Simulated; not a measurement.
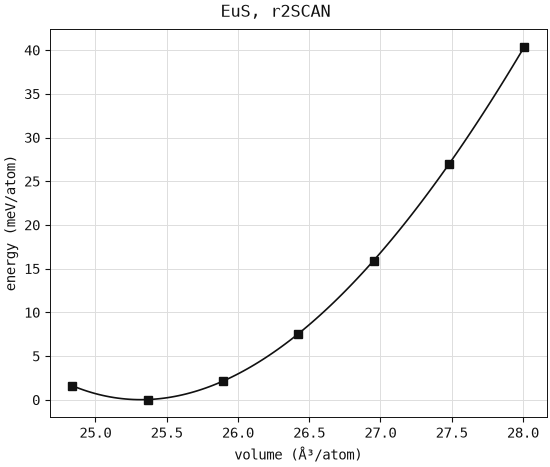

Plotted: energy against volume for EuS, space group Fm-3m (No. 225).

The given structure:
```yaml
crystal:
  lattice:
    - [0.00000, 2.97850, 2.97850]
    - [2.97850, 0.00000, 2.97850]
    - [2.97850, 2.97850, 0.00000]
  atoms:
    - { symbol: Eu, position: [0.00000, 0.00000, 0.00000] }
    - { symbol: S, position: [0.50000, 0.50000, 0.50000] }
```

Method: plane-wave DFT, collinear spins; energies at scaled volumes of the given cell, shape and fractions fixed, counted from the fit's minimum, third-order Birch-Murnaghan fit. Level: r2SCAN, collinear spin.

- k mesh: 8×8×8
- occupations: Fermi–Dirac
- smearing width: 0.05 eV
- potentials: built-in PAW
- wave cutoff: 500 eV
- density cutoff: 2000 eV

This calculation gives: equilibrium volume 25.32 Å³/atom and bulk modulus 54.0 GPa.

Now S is replaced by O on all its sites, which gives EuO in the same structure. What happens?

The equilibrium volume falls from 25.32 to 16.07 Å³/atom (−37 %) and the bulk modulus rises from 54.0 to 106.1 GPa (+96 %).

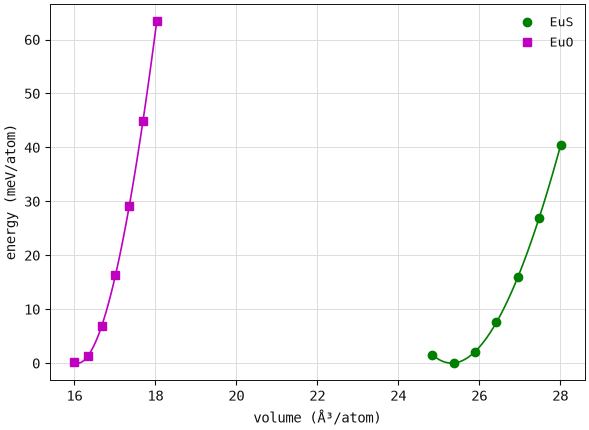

The two results together.

For both, limits of the calculation: state may lie high.

V0 and the bulk modulus come from third-order Birch–Murnaghan fits.

Run times: of two timed runs behind this (r2SCAN equation of state; inputs of 2 atoms), the shorter took 39 s of wall time and the longer 49 s, on 2 threads of Intel Xeon at 2.6 GHz (Ice Lake) or Intel Xeon at 2.8 GHz (Skylake/Cascade Lake). The hosts were shared, and the program was a development build.
